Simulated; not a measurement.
The input:

```
crystal:
  lattice:
    - [0.0, 2.7255, 2.7255]
    - [2.7255, 0.0, 2.7255]
    - [2.7255, 2.7255, 0.0]
  atoms:
    - { symbol: Al, position: [0.0, 0.0, 0.0] }
    - { symbol: P, position: [0.75, 0.75, 0.75] }
kpoints:
  mp_grid: { grid: [12, 12, 12] }
  band_path:
    path:
      - [0.0, 0.0, 0.0]
      - [-0.5, -0.5, 0.0]
      - [-0.375, -0.375, 0.25]
      - [-0.375, 0.0, 0.375]
      - [0.0, 0.0, 0.0]
      - [0.0, 0.0, 0.5]
      - [-0.5, -0.25, 0.25]
      - [-0.5, -0.5, 0.0]
    npoints: 8
scf:
  occupations: { method: fermi_dirac, width: 0.03 }
hamiltonian:
  xc: pbe
  pseudopotentials: { kind: all_electron, lapw: { basis_error: 0.0005 } }
output:
  forces: true
  stress: true
  eigenvalues: true
  fatbands: true
  populations: true
  dos: { projected: true, de: 0.2, e_range: [-14, 8] }
```

Predict the main features of the band structure and density of states. The path is Γ–X–U–K–Γ–L–W–X.

The bands leave a gap. The gap along this path is 1.57 eV and indirect, from the valence-band top at Γ to the conduction-band bottom at X; the smallest direct gap is 3.34 eV, at Γ. Three bands meet at the valence-band top at Γ: it is triply degenerate (spin aside). The top valence band spans 2.8 eV and the lowest conduction band 2.8 eV. The direct gaps are 3.68 eV at X, 7.15 eV at W and 3.60 eV at L.

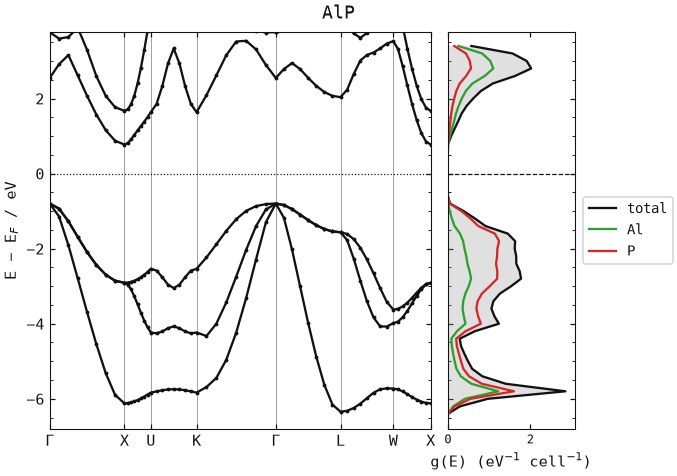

Band structure and density of states. Energies are counted from the Fermi level. The path runs straight from each named point to the next. The partial curves are projected on atomic shells.

Cost: the run behind this (2 atoms in its input) took 20 s on one thread (processor not recorded). The program was a development build.
